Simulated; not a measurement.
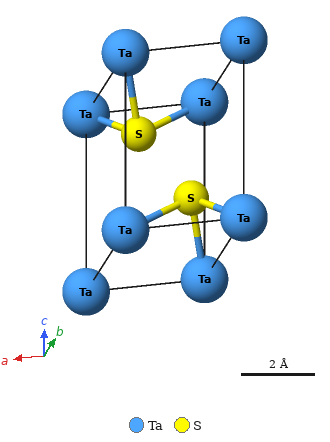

Figure 1. The structure (ball-and-stick view of the cell of the calculation, seen at an oblique angle).

**Single-point calculation of TaS$_{2}$**

The run: single-point calculation of TaS$_{2}$ (3 atoms in the cell). Method and program: DFT PBEsol+U, scalar-relativistic, plane waves, PAW, Ueff = 8 eV on Ta atom 1 d, spin-polarised.

The structure derives from an entry of the Crystallography Open Database. It belongs to a series of runs on one base structure; here: total moment locked. Figures and captions count atoms from 1; the log counts them from 0 in places.

**What the program printed**
```
Warning: output.stress: scf.convergence.dr2_threshold = 1e-7 eV (the SCF's general default) is looser than the 3e-10 eV advised for a printed stress (1e-10 eV for each atom of the cell: 3). What an SCF threshold leaves in a stress goes as its square root, and in the free energy as the threshold itself, and one threshold admits the most on a small cell: of the crystals measured, under no hybrid functional and no lock of the moments, on runs that ended without the residual-converged pass, on stresses that held no estimate of that error, the worst erred by over 100 MPa in a component at 1e-7 eV an atom and by under 5 at 1e-10. Set scf.convergence.dr2_threshold to 3e-10 eV or tighter. The threshold is an SCF's pass mark: one that does not reach it within its budget of iterations ends unconverged, or closes short of it on a stop that the run arms, and scf.convergence.dr2_threshold's page says what that costs each kind of run
Ta: projections on atomic orbitals take those of the free atom [Kr 4d10 4f14] 5s2 5p6 5d3 6s2, of charge +0.00 (hamiltonian.pseudopotentials.projection_atoms); the dataset's partial waves leave at most 6.0e-5 of an orbital's norm unspanned inside its sphere
S: projections on atomic orbitals take those of the free atom [Ne] 3s2 3p4, of charge +0.00 (hamiltonian.pseudopotentials.projection_atoms); the dataset's partial waves leave at most 1.6e-7 of an orbital's norm unspanned inside its sphere
Engine: dft, x86_64-unknown-linux-gnu
Pseudopotentials: kind: paw
Pseudopotential: Ta, paw, valence charge 13, recommended cutoff 420 eV (normal), Ta.paw
Pseudopotential: S, paw, valence charge 6, recommended cutoff 420 eV (normal), S.paw
Functional definition: PBEsol
  exchange = pbesol_x
  correlation = pbesol_c
Crystal: 3 atoms, lattice volume = 56.953 Å³
Basis set: ecut = 420 eV, 1135 PW (Γ), exchange–correlation on 48×48×80 points (8 copies of the dense FFT grid, shifted against one another)
Bands: 17, of which v1, the nominal top of the filled ones, is band 13 counted from 1 (12 counted from 0)
Symmetry: 12 space group operations
Space group: P-3m1 (ITA 164), of the structure as read, at distance tolerance 3.8e-5 Å
Magnetic group: BNS 164.85 (UNI 1315), of the structure as read, at distance tolerance 3.8e-5 Å
k-points: 20 of 147
Non-local potential: Ta, projectors of the file, l = 0: 3, l = 1: 2, l = 2: 2, l = 3: 1
Non-local potential: S, projectors of the file, l = 0: 2, l = 1: 2, l = 2: 2
PAW form: soft (Blöchl's): semilocal exchange-correlation on the pseudo side does not see the compensation charge
PAW frozen core: Ta, regenerated for the run's functional, and the local potential with it (the file was generated under x = pbe(κ = 0.804, μ = 0.2195149727645171), c = pbe(β = 0.06672455060314922))
PAW frozen core: S, regenerated for the run's functional, and the local potential with it (the file was generated under x = pbe(κ = 0.804, μ = 0.2195149727645171), c = pbe(β = 0.06672455060314922))
PAW one-centre angular grid: Ta, 590 points (default); XC on 64 Gauss nodes
PAW one-centre angular grid: S, 110 points (default); XC on 64 Gauss nodes
Initial density: superposition of atomic densities (chi_scale 0.1, normalization cell, long waves kept (reshape's long-wave potential 0.04 eV rms))
Starting moments: Σ|m| = 0.5 μB on 1 of 3 sites
Initial wavefunctions: pseudopotential atomic-orbital guess
Functional: x = pbesol(κ = 0.804, μ = 0.12345679012345678), c = pbesol(β = 0.046)
SCF iter   1: F=—  HF=-11570.606111 eV  |F-HF|=—  |Δ(HF+E_count)|=         —  Δρ=2.71e-2 (↑2.65e-2 ↓2.71e-2)  dr2=1.86e0  dr2_m=3.25e-2  M=0.500 μB ∫|m|=0.584 μB  β_m=0.30  ethr=3.10e-3  ⟨swp⟩=6.0  Hψ=4016  notcnv=0
preconditioner: auto → Kerker (q_TF=auto, 2.378 Å⁻¹)  [metal: Δε(μ)=0.018 eV  Ē_g=9.388 eV  σ=0.050 eV  W_gap=0.19  n_scr=10 (ndim 8)  ℏωp=20.3 eV  f_vac=0.000  D(μ)=2.42/eV (n_scr^D=22)]
spin=Collinear: Kerker preconditioning applied to the charge; magnetization (m = ρ↑ − ρ↓) channel mixes plain (no charge-response kernel on spin).
SCF iter   2: F=—  HF=-11570.351784 eV  |F-HF|=—  |Δ(HF+E_count)|=   2.54e-1  Δρ=1.95e-2 (↑1.78e-2 ↓1.95e-2)  dr2=9.62e-1  dr2_m=1.69e-2  M=0.500 μB ∫|m|=0.620 μB  β_m=0.64  ethr=3.10e-3  ⟨swp⟩=2.0  Hψ=1154  notcnv=0  defer=14
preconditioner: auto → none  [insulator: Δε(μ)=0.138 eV  Ē_g=9.155 eV  σ=0.050 eV  W_gap=0.55  n_scr=10 (ndim 8)  ℏωp=20.3 eV  f_vac=0.000  D(μ)=2.34/eV (n_scr^D=22)  ε∞_Penn≈5.9]
SCF iter   3: F=—  HF=-11570.552563 eV  |F-HF|=—  |Δ(HF+E_count)|=   2.01e-1  Δρ=1.26e-2 (↑1.23e-2 ↓1.26e-2)  dr2=1.47e0  dr2_m=9.04e-4  M=0.500 μB ∫|m|=0.694 μB  β_m=0.46  ethr=3.10e-3  ⟨swp⟩=3.5  Hψ=1389  notcnv=0  defer=14
SCF iter   4: F=—  HF=-11570.254477 eV  |F-HF|=—  |Δ(HF+E_count)|=   2.98e-1  Δρ=3.82e-3 (↑3.82e-3 ↓2.81e-3)  dr2=2.39e-2  dr2_m=1.73e-3  M=0.500 μB ∫|m|=0.751 μB  β_m=0.69  ethr=3.10e-3  ⟨swp⟩=3.0  Hψ=1346  notcnv=0  defer=14
SCF iter   5: F=—  HF=-11570.279249 eV  |F-HF|=—  |Δ(HF+E_count)|=   2.48e-2  Δρ=1.53e-3 (↑1.53e-3 ↓8.08e-4)  dr2=1.84e-3  dr2_m=4.73e-4  M=0.500 μB ∫|m|=0.822 μB  β_m=0.84  ethr=9.56e-5  ⟨swp⟩=2.6  Hψ=1253  notcnv=0  defer=14
SCF iter   6: F=—  HF=-11570.287938 eV  |F-HF|=—  |Δ(HF+E_count)|=   8.69e-3  Δρ=1.40e-3 (↑1.40e-3 ↓5.46e-4)  dr2=5.16e-4  dr2_m=3.77e-4  M=0.500 μB ∫|m|=0.869 μB  β_m=0.92  ethr=7.38e-6  ⟨swp⟩=2.5  Hψ=1275  notcnv=0  defer=14
SCF iter   7: F=—  HF=-11570.295438 eV  |F-HF|=—  |Δ(HF+E_count)|=   7.50e-3  Δρ=1.41e-3 (↑1.41e-3 ↓2.51e-4)  dr2=5.78e-4  dr2_m=3.44e-4  M=0.500 μB ∫|m|=0.897 μB  β_m=0.96  ethr=2.07e-6  ⟨swp⟩=2.0  Hψ=1144  notcnv=0  defer=14
SCF iter   8: F=—  HF=-11570.301688 eV  |F-HF|=—  |Δ(HF+E_count)|=   6.25e-3  Δρ=1.37e-3 (↑1.37e-3 ↓2.41e-4)  dr2=8.01e-4  dr2_m=3.22e-4  M=0.500 μB ∫|m|=0.911 μB  β_m=0.05  ethr=2.07e-6  ⟨swp⟩=2.1  Hψ=1031  notcnv=0  defer=14
SCF iter   9: F=—  HF=-11570.305401 eV  |F-HF|=—  |Δ(HF+E_count)|=   3.71e-3  Δρ=1.48e-3 (↑1.48e-3 ↓6.01e-4)  dr2=8.71e-4  dr2_m=4.02e-4  M=0.500 μB ∫|m|=0.897 μB  β_m=0.12  ethr=2.07e-6  ⟨swp⟩=2.1  Hψ=1224  notcnv=0  defer=14
SCF iter  10: F=—  HF=-11570.316976 eV  |F-HF|=—  |Δ(HF+E_count)|=   1.16e-2  Δρ=9.90e-4 (↑9.90e-4 ↓6.49e-4)  dr2=3.37e-4  dr2_m=1.96e-4  M=0.500 μB ∫|m|=0.924 μB  β_m=0.38  ethr=2.07e-6  ⟨swp⟩=3.0  Hψ=1404  notcnv=0  defer=14
SCF iter  11: F=—  HF=-11570.308053 eV  |F-HF|=—  |Δ(HF+E_count)|=   8.92e-3  Δρ=1.75e-3 (↑1.75e-3 ↓4.71e-4)  dr2=1.18e-3  dr2_m=3.44e-4  M=0.500 μB ∫|m|=1.012 μB  β_m=0.47  ethr=1.35e-6  ⟨swp⟩=3.4  Hψ=1820  notcnv=0  defer=14  recentre
SCF iter  12: F=—  HF=-11570.321641 eV  |F-HF|=—  |Δ(HF+E_count)|=   1.36e-2  Δρ=3.43e-4 (↑3.43e-4 ↓2.23e-4)  dr2=2.01e-4  dr2_m=2.25e-5  M=0.500 μB ∫|m|=0.976 μB  β_m=0.47  ethr=1.35e-6  ⟨swp⟩=3.0  Hψ=1699  notcnv=0  defer=15
SCF iter  13: F=—  HF=-11570.321004 eV  |F-HF|=—  |Δ(HF+E_count)|=   6.38e-4  Δρ=3.57e-4 (↑3.57e-4 ↓1.33e-4)  dr2=2.32e-5  dr2_m=2.88e-5  M=0.500 μB ∫|m|=0.967 μB  β_m=0.70  ethr=8.04e-7  ⟨swp⟩=2.2  Hψ=1135  notcnv=0  defer=15
SCF iter  14: F=—  HF=-11570.321926 eV  |F-HF|=—  |Δ(HF+E_count)|=   9.22e-4  Δρ=1.47e-4 (↑1.47e-4 ↓5.31e-5)  dr2=1.87e-5  dr2_m=3.60e-6  M=0.500 μB ∫|m|=0.970 μB  β_m=0.85  ethr=9.27e-8  ⟨swp⟩=3.1  Hψ=1383  notcnv=0  defer=15
SCF iter  15: F=—  HF=-11570.322023 eV  |F-HF|=—  |Δ(HF+E_count)|=   9.75e-5  Δρ=8.10e-5 (↑8.10e-5 ↓3.02e-5)  dr2=6.06e-6  dr2_m=7.43e-7  M=0.500 μB ∫|m|=0.975 μB  β_m=0.80  ethr=7.48e-8  ⟨swp⟩=3.1  Hψ=1345  notcnv=0  defer=15
SCF iter  16: F=—  HF=-11570.322057 eV  |F-HF|=—  |Δ(HF+E_count)|=   3.36e-5  Δρ=3.29e-5 (↑3.29e-5 ↓5.76e-6)  dr2=4.43e-7  dr2_m=1.22e-7  M=0.500 μB ∫|m|=0.974 μB  β_m=0.90  ethr=2.42e-8  ⟨swp⟩=2.5  Hψ=1228  notcnv=0  defer=14
SCF iter  17: F=—  HF=-11570.322063 eV  |F-HF|=—  |Δ(HF+E_count)|=   6.09e-6  Δρ=8.12e-6 (↑8.12e-6 ↓2.78e-6)  dr2=1.02e-7  dr2_m=5.56e-9  M=0.500 μB ∫|m|=0.973 μB  β_m=0.95  ethr=1.77e-9  ⟨swp⟩=3.0  Hψ=1260  notcnv=0  defer=14
SCF iter  18: F=-11570.322063 eV  HF=-11570.322063 eV  |F-HF|=1.66e-8  |Δ(HF+E_count)|=   2.14e-7  Δρ=2.35e-6 (↑2.35e-6 ↓2.32e-6)  dr2=2.24e-8  dr2_m=9.32e-11  M=0.500 μB ∫|m|=0.973 μB  ethr=4.00e-10  ⟨swp⟩=7.6  Hψ=2959  notcnv=0
SCF 1 converged in 18 iterations: F = -11570.322063 eV  dr2 = 2.24e-8
  greatest PAW one-centre occupation: 1.000 electrons in one spin orbital (limit 2), on the Ta atom at site 0 (counted from 0), in its partial waves of l = 0
```

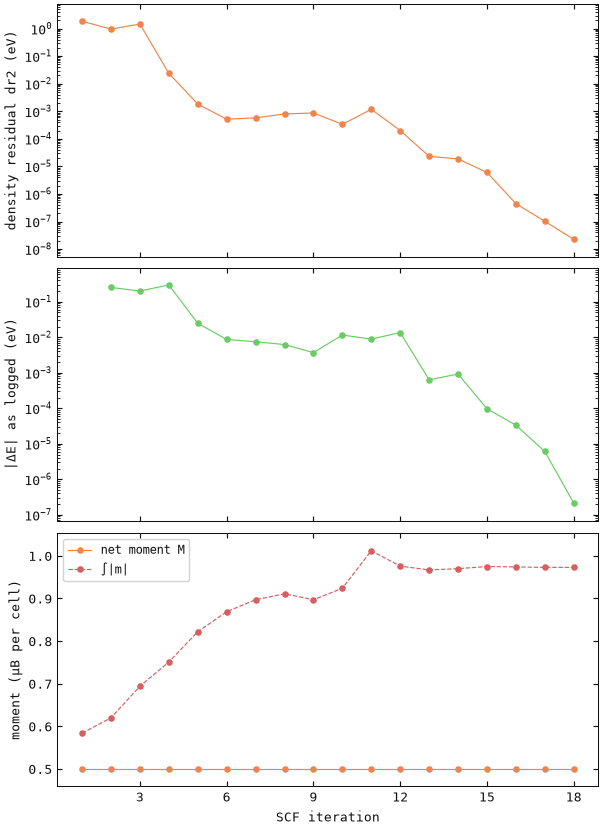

Figure 2. Convergence of the self-consistent field: density residual dr2, size of the energy change and magnetic moment against the SCF iteration. The residual comes down, with one marked jump up, by a factor of about 4, at step 11. The net moment stays at 0.5 μB per cell.

```
SCF converged after 18 iterations
Stability checked in part: among states of this total moment the steps that led to this state did not find it unstable. No probe was made; neither looks for a lower state of another moment (fixed_total_moment; see scf.lower_state_search)
Magnetization: 0.5000 μB (12.7500 up, 12.2500 down)
Absolute magnetization: 0.9733 μB (∫|ρ↑−ρ↓|, with the PAW one-centre terms)
Spin contamination: 0.1223 ħ² per cell (⟨S²⟩ above its minimum at these occupations)
Per-site moments (μB) at R_I (Å): [(0.42346072358990466, 1.0008597021489294), (-0.10125634810490587, 1.0008597021489294), (-0.10125634810490583, 1.0008597021489294)]
Free energy (F): -11570.322063 eV
Harris-Foulkes:  -11570.322063 eV  (|F-HF|=1.66e-8)
Internal energy: -11570.320677 eV  (E = F + TS)
E sigma→0 (E₀):  -11570.321370 eV
Entropy (-TS):   -0.001386 eV (-0.462 meV/atom)
Fermi energy:    11.189357 (↑ 10.547091, ↓ 11.831624) eV
--- Per-component energies (eV) ---
  E_band       = -187.976345
  E_kinetic    = 584.410098
  E_local      = -1416.216000  (includes V_loc(G=0)·N_el)
  E_nonlocal   = 74.432471
  E_hartree    = 536.728488
  E_xc         = -411.384932
  E_vxc        = -381.290956  (∫ρ·V_xc dr)
  E_hubbard    = 8.567981  (on-site DFT+U / exact-exchange correction)
  E_vhub       = 2.390856  (the Hubbard potential's part of the band-sum identity)
  E_paw        = -9440.986551  (= ΣΔE_a)
  E_vpaw       = -125.165244  (= ΣTr[D̂ρ^β])
  E_aug_tail   = 0.000128  (compensation charges beyond the density's cutoff)
  E_ewald      = -1506.209906
  E_core_change = 0.337545  (= ΣΔE_core)
  E_smearing   = -0.001386  (= −TS)
  E_closure    = -0.000000  (closes the sum)
  Σ components = -11570.322063   (vs F -11570.322063, Δ=0.00e0)
--- Forces (eV/Å), atoms counted from 1 ---
  atom   1  Ta    -0.00000000     0.00000000     0.00000000
  atom   2  S     -0.00000000     0.00000000     1.18705327
  atom   3  S      0.00000000    -0.00000000    -1.18705327
  max |Σ_I F_I| component: 2.22e-16 eV/Å
--- Stress (GPa, compression-positive) ---
       12.021818       0.000000       0.000000
        0.000000      12.021818      -0.000000
        0.000000      -0.000000      10.261140
  P = ⅓ Tr σ = 11.4349 GPa (114.349 kbar)
--- Band table (eV; the first three rows and the last of 40) ---
  k-point 0 ↑: bands = ["-58.6754", "-25.2481", "-25.1600", "-25.1600", "-4.4761", "-2.2691", "4.0499", "6.6706", "6.6706", "9.2370", "9.2370", "9.4463", "10.0109", "10.0109", "11.8076", "14.9991", "14.9991"]
  k-point 1 ↑: bands = ["-58.6739", "-25.2482", "-25.1600", "-25.1600", "-4.2931", "-2.6317", "4.9405", "6.6936", "6.6936", "7.8088", "9.2198", "9.2198", "9.9095", "9.9095", "12.5982", "15.3022", "15.3022"]
  k-point 2 ↑: bands = ["-58.6748", "-25.2376", "-25.2161", "-25.1730", "-4.1511", "-2.2704", "4.3829", "6.1395", "6.8172", "7.7294", "8.4183", "9.5604", "10.0281", "10.9080", "12.1468", "14.5141", "14.9451"]
  k-point 19 ↓: bands = ["-58.4080", "-25.0215", "-24.9425", "-24.8556", "-2.2532", "-2.1337", "4.8613", "5.5844", "6.0253", "6.7915", "7.3563", "7.5706", "13.1616", "13.3356", "14.7355", "15.0163", "16.3550"]
Occupation matrices written to [file]
--- Löwdin populations: 3 sites ---
  site symbol       q [e]    m [muB]
     0     Ta     12.2796     0.7959
     1      S      6.2562    -0.1559
     2      S      6.2562    -0.1559
  spilling = 0.008317 (of n_electrons = 25.000000)
--- Occupation matrices: 1 shell (run DFT+U table (all-electron-ortho-atomic); ε = 4.54e-3) ---
  Ta0 d_5D: site group D3d (-3m)
  Ta0 d_5D up     Tr n = 2.2331  λ = 0.257 0.387 0.387 0.601 0.601  [z2 1.00 (T2g 1.00) A1g(1.00) | 2× x2-y2 0.37 (Eg 0.84) Eg(1.00) | 2× xz 0.37 (T2g 0.84) Eg(1.00)]
  Ta0 d_5D dn     Tr n = 1.4531  λ = 0.223 0.223 0.224 0.392 0.392  [3× z2 0.33 (T2g 1.00) Eg(0.67) | 2× xz 0.36 (Eg 1.00) Eg(1.00)]
  Tr n, λ and their labels are of the run-group-symmetrised matrices; stabiliser: 12 of 24 elements of G0×{1,Θ} (closed), max defect 1.5e-15 at τ = 9.6e-4
```

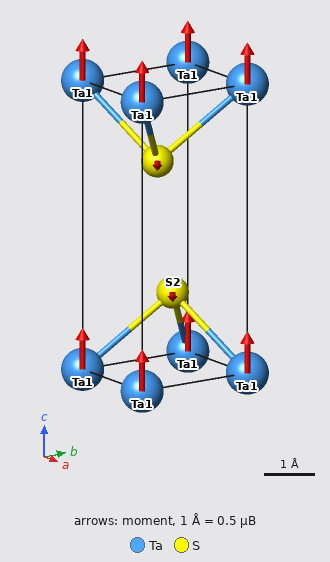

Figure 3. Magnetic moments of the sites as red arrows (ball-and-stick view of the cell of the calculation, seen slightly off an axis; atoms are numbered from 1 in the order of the input); small moments hardly show. The run is collinear, so the axis drawn is arbitrary. Site moments: Ta1 (0.42 μB); S2, S3 (−0.10 μB). They are counted near the atoms and needn't add up to the moment of the cell.

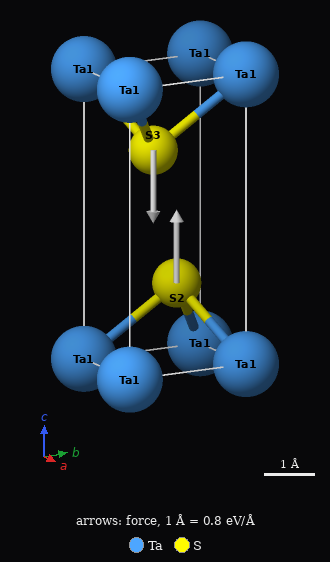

Figure 4. Forces on the atoms as white arrows (ball-and-stick view of the cell of the calculation, seen slightly off an axis; atoms are numbered from 1 in the order of the input). The largest act on S2, S3 (1.19 eV/Å). The geometry is not a stationary point of this energy.

This output came from the following input.

**The input**
```yaml
crystal:
  lattice:
    - [3.3500014, 0.0, 0.0]
    - [-1.6750007, 2.90118631, 0.0]
    - [0.0, 0.0, 5.85999874]
  atoms:
    - { symbol: Ta, position: [0.0, 0.0, 0.0], spin: 0.5 }
    - { symbol: S, position: [0.3333333333, 0.6666666667, 0.25] }
    - { symbol: S, position: [0.6666666667, 0.3333333333, 0.75] }
basis:
  ecutwfc: 420
  ecutrho_ratio: 4
kpoints:
  mp_grid: { grid: [7, 7, 3] }
hamiltonian:
  xc: pbesol
  hubbard: { sites: [{ site: 0, l: d, u_eff: 8.0 }] }
scf:
  occupations: { method: gaussian, width: 0.05 }
  lower_state_search: "off"
  max_iter: 150
output:
  forces: true
  stress: true
  eigenvalues: true
  populations: true
  hubbard: { sites: [{ site: 0, l: d }] }
magnetization:
  spin_polarized: true
  initial_magnetization: 0.5
  spin_locking: { lock_magnetization: hard }
```

Run as:
```bash
dft run input.yaml --threads 2 --pin off --max-ram 3072MiB --backend cpu --events-out ev --progress --plain --runs-dir out
```

**Summary**

```csv
quantity,value
outcome,converged
space group (tolerance 0.01 Å),P-3m1 (164)
electrons treated,25
free energy,−11570.3221 eV
Fermi energy,11.189 eV
gap on the k-point mesh,none (metallic)
net moment of the cell,0.50 μB
integrated absolute moment,0.97 μB
pressure,11.43 GPa
largest force (length of the vector),1.187 eV/Å
hardware,"2 threads of Intel Xeon (Granite Rapids), 64 GiB of memory available, shared host"
wall time,2 s (CPU time 3.6 s)
peak memory,0.41 GiB
```

Warnings of the run: the SCF threshold is looser than advised for the printed stress. Spin–orbit coupling is left out, which matters for Ta. The cell is under a pressure of 11.4 GPa at this level, so it is not at its volume of zero pressure.
